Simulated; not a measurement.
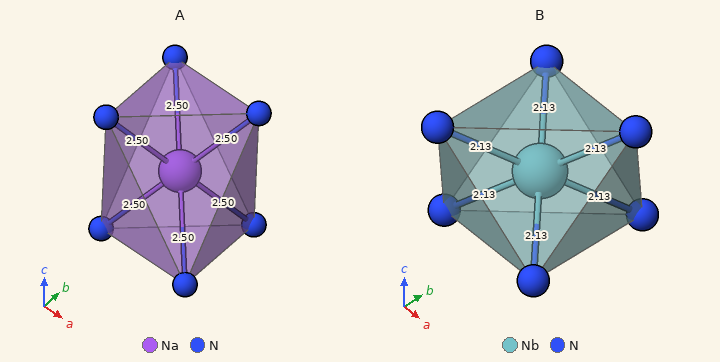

Sites of one shape (octahedron) in NaNbN2, R-3m. Shape measures S are computed against regular polyhedra or, for capped shapes, the nearer of the equal-edge and equal-bond forms. The structure is the input geometry of an electronic-structure calculation and need not be at equilibrium.

Q: Rank the polyhedra from the most regular to the most distorted, by the shape measure S.

A: B (NbN6, S = 0.45, bonds 2.13 Å), A (NaN6, S = 1.98, bonds 2.50 Å).

Timing: the LDA single point behind this (4 atoms in its input) took 10 s (wall time) on one thread (processor not recorded). The program was a development build.
